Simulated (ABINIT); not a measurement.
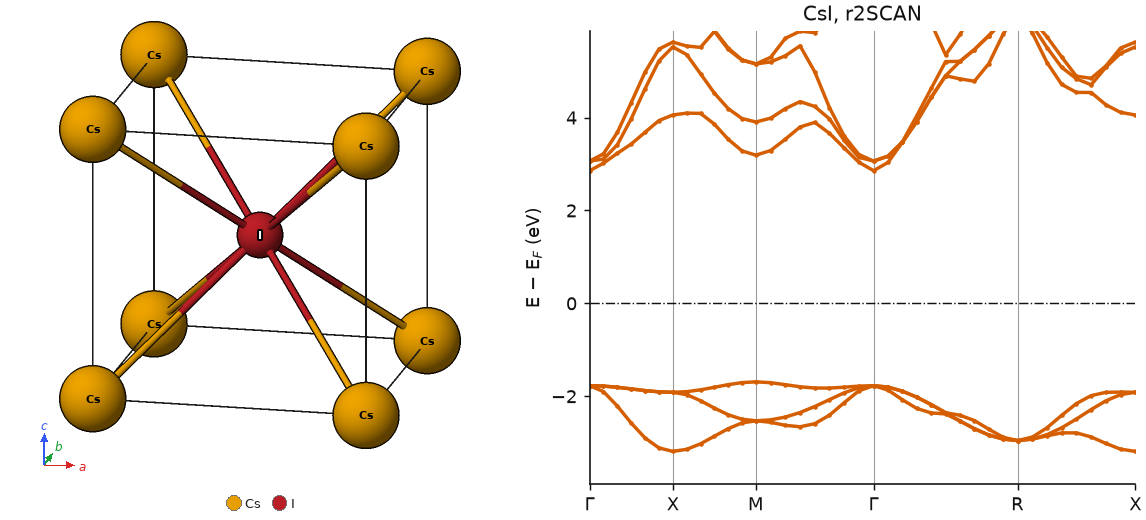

Band structure, beside the structure. Energies are counted from the Fermi level.

System: CsCl-type CsI, space group Pm-3m, 2 atoms in the cell; cubic a = 4.567 Å.

Level of theory: r2SCAN, SG15 NC PBE v1.2, no spin polarisation, no spin-orbit coupling, 6×6×6 k mesh, 1143 eV cutoff, Fermi-Dirac smearing of 0.05 eV; code ABINIT.

Metal, semiconductor or insulator, and what is the gap?

Answer. The material is gapped. The gap along this path is 4.55 eV and indirect, from the valence-band top at M to the conduction-band bottom at Γ; the smallest direct gap is 4.63 eV, at Γ. At Γ the top valence band lies only 0.08 eV lower.

How many bands meet at the valence-band top?

Answer. The top valence level at M is a single band, not degenerate (spin aside).

The potentials were made for another functional. Spin-orbit coupling is left out, which matters for Cs and I. LDA, GGA and most meta-GGA functionals understate gaps.

The r2SCAN band structure behind this (2 atoms in its input) took 2.7 min (wall time) on 4 MPI ranks of Arm Neoverse V2. Command: `mpirun --bind-to none -np 4 abinit run.abi > log 2>&1`. The host was shared, so the time is rough.
